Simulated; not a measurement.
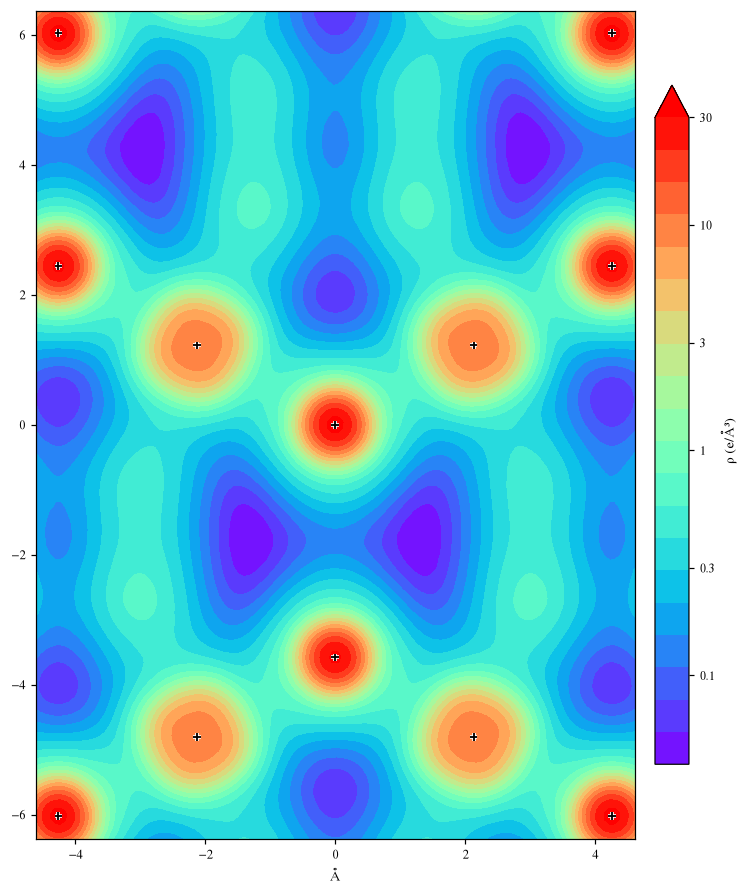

The valence electron density on a plane through atoms (crosses mark nuclei in the plane).

Theory: DFT, r2SCAN, plane-wave PAW, default files, scalar-relativistic, frozen cores.

Candidates:
A. Zr$_{5}$Ge$_{3}$, a = 8.08 Å, b = 8.08 Å, c = 5.62 Å, α = 90.00°, β = 90.00°, γ = 120.00°. Space group P6₃/mcm; a structure from a database of computed crystals, not necessarily the ambient phase.
B. As$_{3}$Ir, a = 8.52 Å, b = 8.52 Å, c = 8.52 Å, α = 90.00°, β = 90.00°, γ = 90.00°. Space group Im-3; a structure from a database of computed crystals, not necessarily the ambient phase; computed without spin polarisation.

> Which system is this?

Candidate B: As$_{3}$Ir on the (11̄0) plane of the conventional cell, which holds As and Ir. As–Ir (2.46 Å): the density is about 0.61 e/Å³ at the midpoint.

Run times: of two timed runs behind this (inputs of 16 atoms), the shorter took 44 s of wall time and the longer 76 s, on one thread of AMD EPYC 9R14 (Zen 4). The hosts were shared with other jobs. The program was a development build.
